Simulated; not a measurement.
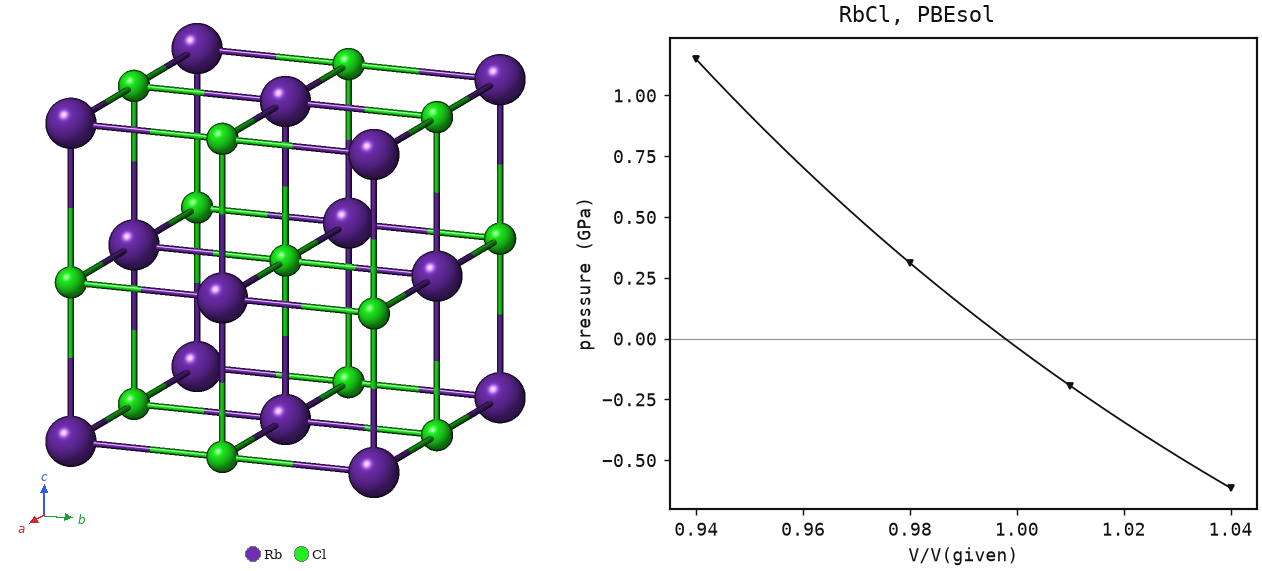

The picture above shows the pressure against V/V(given) for RbCl, space group Fm-3m (No. 225). The conventional cell is drawn beside the plot.

The given structure:
```
Rb Cl
1.0
     0.00000    3.27400    3.27400
     3.27400    0.00000    3.27400
     3.27400    3.27400    0.00000
Rb Cl
1 1
Direct
  0.00000 0.00000 0.00000
  0.50000 0.50000 0.50000
```

Computed with an electronic-structure code: periodic Kohn-Sham DFT of a crystal at fixed atoms, scaled to the stated factor times the given cell; pressure positive in compression. Level: PBEsol.

method all-electron PAW; relativity scalar; k mesh 7×7×7; occupations Fermi–Dirac; smearing width 0.02 eV; nucleus Gaussian.

V(given) is 35.09 Å³/atom.

How does the pressure vary with V/V(given)?

It falls from 1.148 GPa at V/V(given) 0.94 to −0.614 GPa at 1.04, and changes sign near 1.00.

Time and hardware: 4 timed runs behind this (inputs of 2 atoms) took 2.2 to 3 s of wall time each, on one thread of Arm Neoverse V2. The hosts were shared, and the program was a development build.
